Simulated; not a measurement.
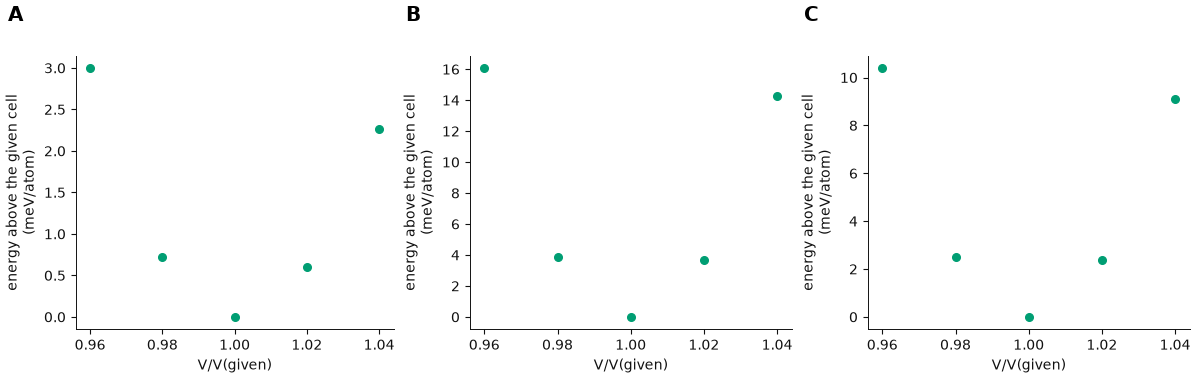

Each panel shows the energy above the given cell against V/V(given) for one of these solids: HgO, P3_121 (No. 152), 17.1 Å³/atom; Nb₃Si, Pm-3m (No. 221), 16.5 Å³/atom; YAs, Fm-3m (No. 225), 24.0 Å³/atom.

Method: plane-wave density functional theory, PAW datasets, Gaussian smearing 0.05 eV: equation of state, the given zero-pressure cell scaled in volume with shape and atoms relaxed (as far as symmetry leaves them free). Level: revPBE with D4, no spin polarisation. The state reached is without moments.

> Match the panels to the solids.

A is HgO (energy above the given cell from 0.00 meV/atom to 3.00 meV/atom); B is Nb₃Si (energy above the given cell from 0.00 meV/atom to 16.08 meV/atom); C is YAs (energy above the given cell from 0.00 meV/atom to 10.40 meV/atom).

For HgO, limits of the calculation: no spin-orbit coupling, which matters for these elements.

Cost: 15 of the runs behind this (inputs of 2 to 6 atoms) took 0.54 to 22 s of wall time each (median 0.78 s), on 4 threads of Arm Neoverse V1. The hosts were shared, so the times are rough. The program was a development build.
